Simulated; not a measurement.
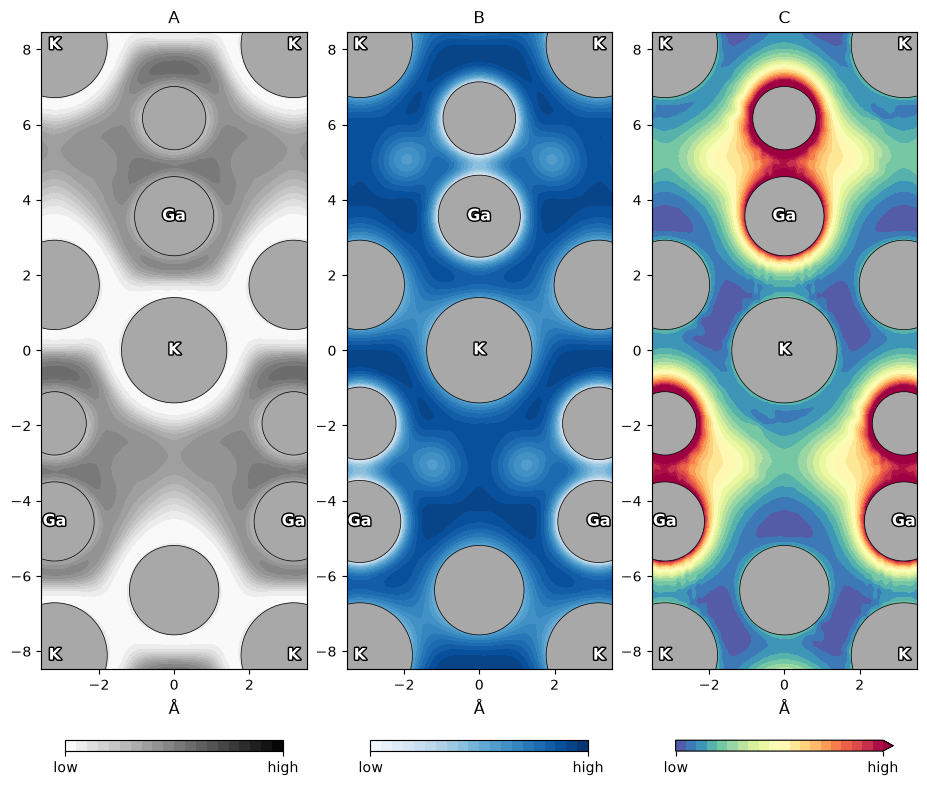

KGa₃: 3 fields on the (011) plane of the conventional cell, with unlabelled colour scales. Grey discs cover the atomic cores.

Space group I-4m2; started from the database_119 prototype, which need not be the ambient phase.

Computed with DFT PBE, scalar-relativistic, plane waves, PAW.

The panels show electron localisation function, electrostatic potential energy of an electron and valence pseudo-density in some order. Assign them.

Panel A: electron localisation function. Panel B: electrostatic potential energy of an electron (low next to the atoms, rising into the space between them). Panel C: valence pseudo-density. From the grid: K–Ga (3.56 Å): the density is about 0.06 e/Å³ at the midpoint; the ELF is about 0.15 at the midpoint and 0.05 at its lowest between the atoms (no shared electron pair shows on this line).

Run time: the PBE cell relaxation behind this (12 atoms in its input) took 2.7 min on 4 threads of Intel Xeon Platinum 8259CL (Skylake/Cascade Lake), with a peak memory of 1.4 GiB. The host was shared, and the program was a development build.
